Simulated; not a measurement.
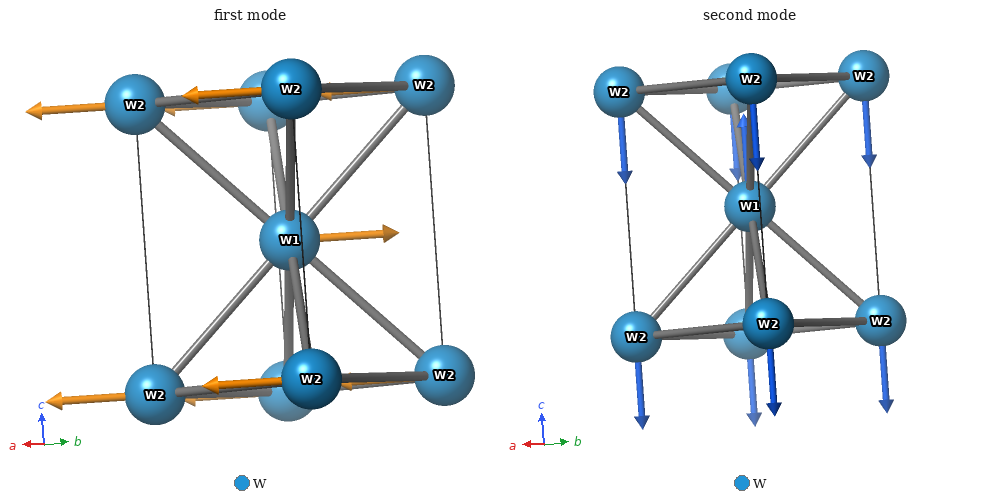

The system is W (Fm-3m, No. 225; 2 atoms in the cell); the picture shows the reference structure; its two panels give the patterns of the first and the second mode as arrows. The energy is mapped over two normal modes frozen in (zone-centre modes of the 2-atom cell of this scan, which folds in the wave vector (0, 1/2, 1/2) of the primitive cell). Coordinates scanned: (1) amplitude of mode 4 (104 cm⁻¹), largest displacement; (2) amplitude of mode 6 (218 cm⁻¹), largest displacement. Nothing is relaxed (the cell and all other modes fixed). The scan uses an 11 × 11 grid; 36 points were computed and 85 follow by symmetry. Points are written as (first, second). All energies are given in meV per cell relative to the lowest grid point. Method: DFT PBEsol, scalar-relativistic, plane waves, PAW. Settings: cutoff 420 eV, k-mesh 16×16×12 in the order of the run's cell vectors, gaussian smearing 0.15 eV, no spin polarisation.

Its coordinates:

```xyz
2
Lattice="0.0000 -1.9991 -1.9991 0.0000 1.9991 -1.9991 3.9983 0.0000 0.0000" Properties=species:S:1:pos:R:3 pbc="T T T"
W     1.9991    0.0000   -1.9991
W     0.0000    0.0000    0.0000
```

The input of one point:

```yaml
crystal:
  lattice:
    - [0.0, -1.9991269216, -1.9991269216]
    - [0.0, 1.9991269216, -1.9991269216]
    - [3.9982538432, 0.0, 0.0]
  atoms:
    - { symbol: W, position: [0.5, 0.5, 0.5] }
    - { symbol: W, position: [0.0, 0.0, 0.0] }
basis:
  ecutwfc: 420
kpoints:
  mp_grid: { grid: [16, 16, 12] }
hamiltonian:
  xc: pbesol
  pseudopotentials: { kind: paw, paw: { folder: soft_1 } }
scf:
  occupations: { method: gaussian, width: 0.15 }
output:
  forces: true
  stress: true
  eigenvalues: true
```

Range: amplitude of mode 4 (104 cm⁻¹), largest displacement from −0.202 to 0.202 Å; amplitude of mode 6 (218 cm⁻¹), largest displacement from −0.068 to 0.068 Å.

### Predict the map.

The lowest grid point is at (0.000 Å, 0.000 Å). No other kind of well shows on this grid. The highest grid point, (−0.202 Å, −0.068 Å), lies 409 meV above the lowest.

```
second ↓, first →  −0.202  −0.162  −0.121  −0.081  −0.040  0.000  0.040  0.081  0.121  0.162  0.202
            0.068     409     301     225     177     151    142    151    177    225    301    409
            0.054     371     262     184     132     102     92    102    132    184    262    371
            0.041     341     231     151      96      63     52     63     96    151    231    341
            0.027     320     209     127      70      35     23     35     70    127    209    320
            0.014     307     196     113      53      18      6     18     53    113    196    307
            0.000     303     191     108      48      12      0     12     48    108    191    303
           −0.014     307     196     113      53      18      6     18     53    113    196    307
           −0.027     320     209     127      70      35     23     35     70    127    209    320
           −0.041     341     231     151      96      63     52     63     96    151    231    341
           −0.054     371     262     184     132     102     92    102    132    184    262    371
           −0.068     409     301     225     177     151    142    151    177    225    301    409
```

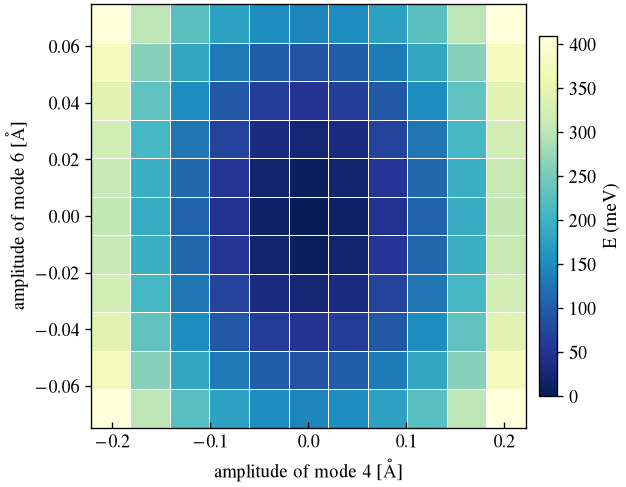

Drawn: one coloured cell a grid point.

Each point was launched as `dft run input.yaml --threads 2 --pin off --max-ram 4096MiB --backend cpu --events-out ev --progress --plain --runs-dir out`. The whole map (36 points run) took 11 min on 2 threads of Arm Neoverse N1, on a shared host.
